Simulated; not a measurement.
## Electronic structure of N in real space

```yaml
crystal:
  lattice:
    - [3.62900, 0.00000, 0.00000]
    - [0.00000, 0.00000, -5.89000]
    - [-1.81450, 3.14281, 0.00000]
  atoms:
    - { symbol: N, position: [0.75067, 0.75000, 0.66667] }
    - { symbol: N, position: [0.24933, 0.25000, 0.33333] }
```

Space group P2₁/m; changed on purpose from its base cell (atom 1 (N) moved by (-0.600, +0.000) A along x and y); spin-polarised.

Method: DFT LDA, scalar-relativistic, plane waves, PAW.

Core electrons are frozen (PAW), and the valence fields are smoothed inside the atomic spheres.

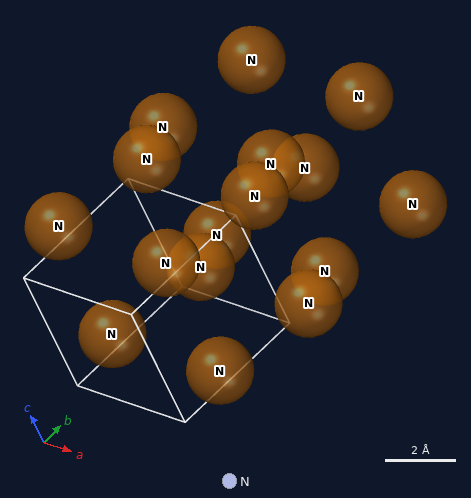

Figure 1. Isosurfaces of the spin density (up minus down) at +0.15 (orange) and −0.15 e/Å³ (purple), seen at an oblique angle.

> Where is the spin, and how is it ordered?

The largest spin moments sit on N: +2.8 μB (×2) in one cell of 2 atoms: parallel moments (a ferromagnetic arrangement) in this solution. The cell of the calculation (2 atoms) carries 6.0 μB of net spin moment. Only one sign reaches the isovalue.

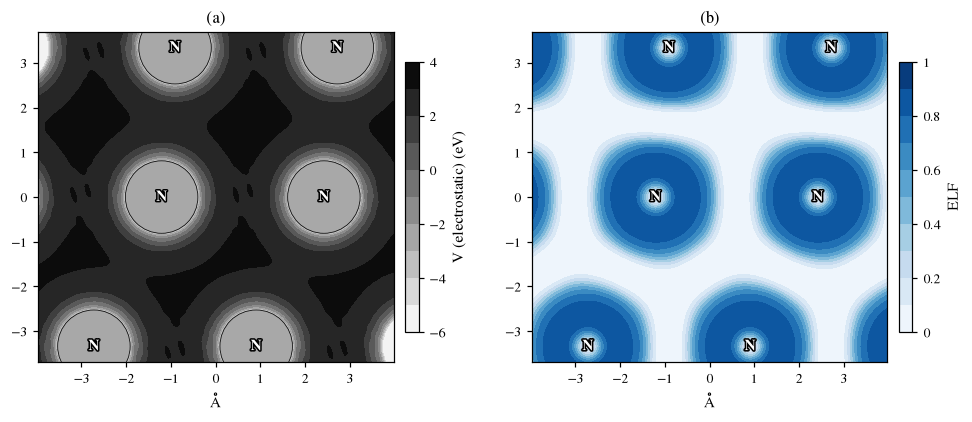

Figure 2. (a) electrostatic potential (local pseudopotential plus Hartree) felt by an electron; (b) ELF on the (110) plane of the conventional cell. Grey discs cover the atomic cores in the potential map.

> What do the fields say about this system?

The plane passes through N nuclei.
N–N (3.35 Å): the ELF is about 0 at the midpoint; no localised pair shows between them.
Outside the cores the potential energy rises away from the atoms and is highest about 2.3 Å from the nearest atoms; its zero is arbitrary.

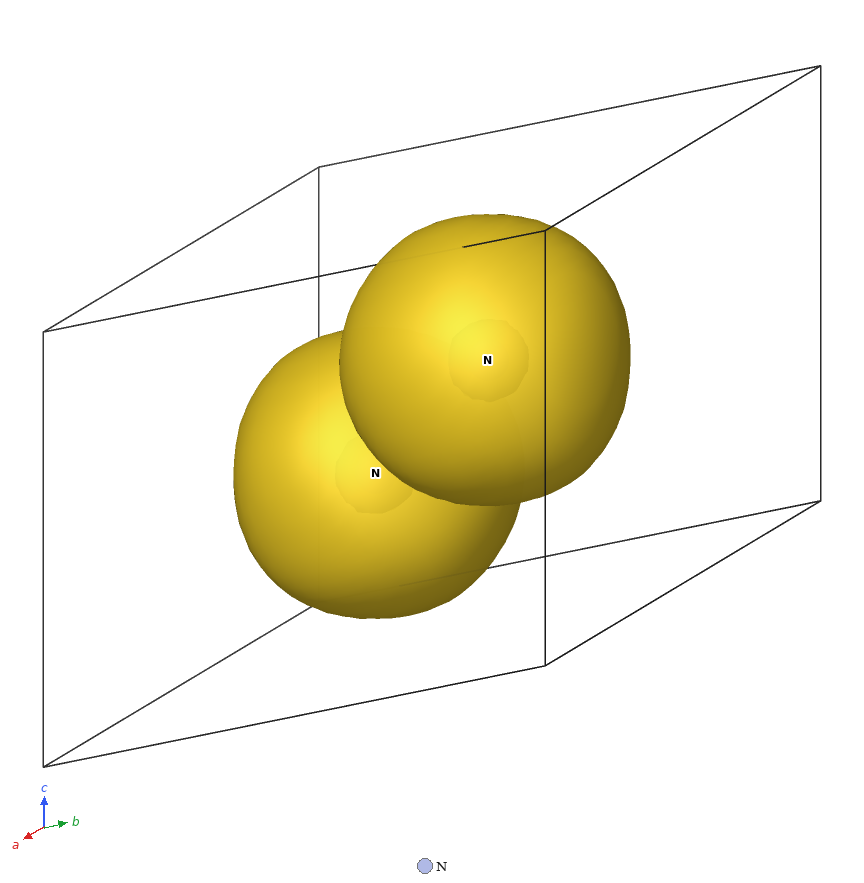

Figure 3. Isosurface of the ELF at 0.65 (yellow), seen at an oblique angle. Only the valence region is drawn (cores and ρ < 0.01 e/Å³ removed).

> Describe the localisation domains.

At this value the surface marks out two regions wrapped around N (the valence shell of each), counted in one cell of 2 atoms. Regions shared between cells count once.

> Metal or insulator at this level of theory?

It is gapped, with a Kohn–Sham gap of 2.2 eV on the k-point mesh (the band edges may lie off the mesh, which would make the gap smaller).

Run time: the LDA single point behind this (2 atoms in its input) took 30 s on one thread of Arm Neoverse V1, with a peak memory of 0.59 GiB. The command was `dft run input.yaml --threads 1 --pin off --max-ram 2560MiB --backend cpu --events-out ev --progress --plain --runs-dir out`. The host was shared with other jobs. The program was a development build.
